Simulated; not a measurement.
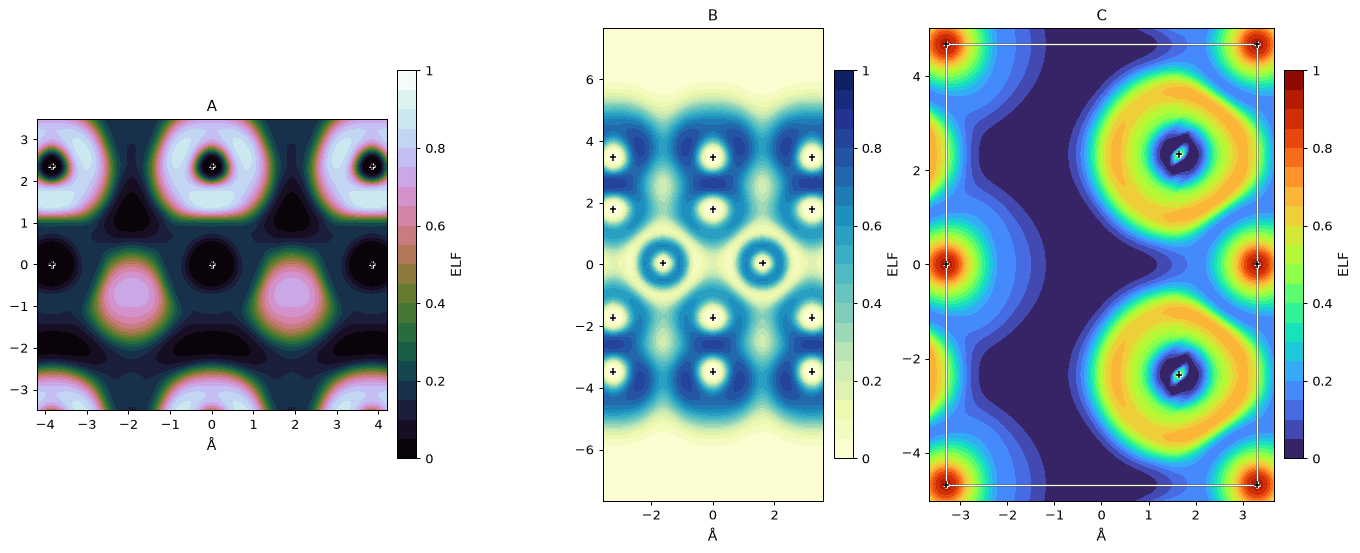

The electron localisation function of 3 systems, each on a plane through atoms (crosses mark nuclei in the plane).

Computed with DFT PBE, scalar-relativistic, plane waves, PAW.

System 1: TiB$_{2}$ (slab), the (100) plane of the calculation cell, a cut from vacuum to vacuum. Relaxed with some atoms held in place (force components of up to 1.2 eV/Å remain on those); computed without spin polarisation.

```
CELL_PARAMETERS angstrom
6.06361 0.00000 0.00000
0.00000 6.44846 0.00000
0.00000 0.00000 23.00165
ATOMIC_POSITIONS crystal
B 0.50000 0.25000 0.34780
B 0.50000 0.75000 0.34780
B 0.00000 0.25000 0.34780
B 0.00000 0.75000 0.34780
Ti 0.25000 0.00000 0.38585
Ti 0.25000 0.50000 0.38585
Ti 0.75000 0.00000 0.38585
Ti 0.75000 0.50000 0.38585
B 0.50000 0.25000 0.42390
B 0.50000 0.75000 0.42390
B 0.00000 0.25000 0.42390
B 0.00000 0.75000 0.42390
B 0.75000 0.25000 0.46195
B 0.75000 0.75000 0.46195
B 0.25000 0.25000 0.46195
B 0.25000 0.75000 0.46195
Ti 0.50000 0.00000 0.50044
Ti 0.50000 0.50000 0.50044
Ti 0.00000 0.00000 0.50044
Ti 0.00000 0.50000 0.50044
B 0.75000 0.25000 0.53858
B 0.75000 0.75000 0.53858
B 0.25000 0.25000 0.53858
B 0.25000 0.75000 0.53858
B 0.00000 0.25000 0.57631
B 0.00000 0.75000 0.57631
B 0.50000 0.25000 0.57631
B 0.50000 0.75000 0.57631
Ti 0.75000 0.00000 0.61808
Ti 0.75000 0.50000 0.61808
Ti 0.25000 0.00000 0.61808
Ti 0.25000 0.50000 0.61808
B 0.00000 0.25000 0.64950
B 0.00000 0.75000 0.64950
B 0.50000 0.25000 0.64950
B 0.50000 0.75000 0.64950
```

System 2: CdTe, the (110) plane of the conventional cell. Space group F-43m.

```xyz
8
Lattice="6.6174 0.0000 0.0000 0.0000 0.0000 -6.6174 0.0000 6.6174 0.0000" Properties=species:S:1:pos:R:3 pbc="T T T"
Cd    3.3087    0.0000   -3.3087
Cd    0.0000    3.3087   -3.3087
Cd    0.0000    0.0000    0.0000
Cd    3.3087    3.3087    0.0000
Te    4.9630    1.6543   -4.9630
Te    1.6543    4.9630   -4.9630
Te    1.6543    1.6543   -1.6543
Te    4.9630    4.9630   -1.6543
```

System 3: ZnS, the (010) plane of the conventional cell. Space group P6₃mc; a structure from a database of computed crystals, not necessarily the ambient phase.

> Match each panel to its system.

Panel A is system 3, ZnS: the plane holds Zn and S. Zn–S (2.36 Å): the ELF peaks at about 0.90 in the valence shell of S, 0.9 Å from its nucleus, and is about 0.55 at the midpoint. Panel B is system 1, TiB$_{2}$: the plane holds B and Ti. B–B (1.68 Å): the ELF peaks at about 0.85 between the atoms. Panel C is system 2, CdTe: the plane holds Cd and Te. Cd–Te (2.87 Å): the ELF is about 0.50 at the midpoint and 0.15 at its lowest between the atoms.

Wall-clock times: PBE cell relaxation (2 runs, 2 to 4 atoms), 35 to 44 s each on one thread; PBE relaxation (36 atoms), 64 s on 4 threads. They ran on various Arm Neoverse and Intel Xeon processors. Launch command of the longest: `dft run input.yaml --threads 4 --pin off --max-ram 10240MiB --backend cpu --events-out ev --progress --plain --runs-dir out`. Each time covers all that its run computed. The hosts were shared, and the program was a development build.
